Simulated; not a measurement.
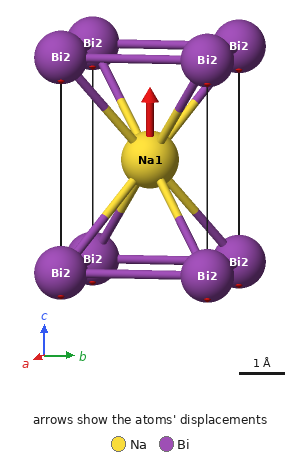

One vibrational mode of a crystal of NaBi at the zone centre. The red arrows are the displacements of the atoms (eigenvector over the root of the mass), of arbitrary overall length and sign. The picture is a ball-and-stick view of the cell of the calculation, seen from a free direction.

Computed with DFT PBEsol, scalar-relativistic, plane waves, PAW. Set-up: plane-wave cutoff 420 eV; k-point mesh 12 × 12 × 10; occupations fermi dirac; smearing width 0.15 eV; no spin polarisation.

The frequencies depend somewhat on the k-mesh and the smearing.

Give the symmetry, activity and frequency of this mode.

Answer. This is the A₂u mode at 160 cm⁻¹, the highest optical level, infrared-active by symmetry. The Na sublattice moves against the Bi sublattice, along c; the kinetic energy is shared as Na 90 %, Bi 10 %. The crystal is a metal, so free carriers screen the infrared response.

The PBEsol phonon run behind this took 50 s (wall time) on one thread of Intel Xeon 6975P-C (Granite Rapids), with a peak memory of 1.1 GiB. The host was shared with other jobs. The program was a development build.
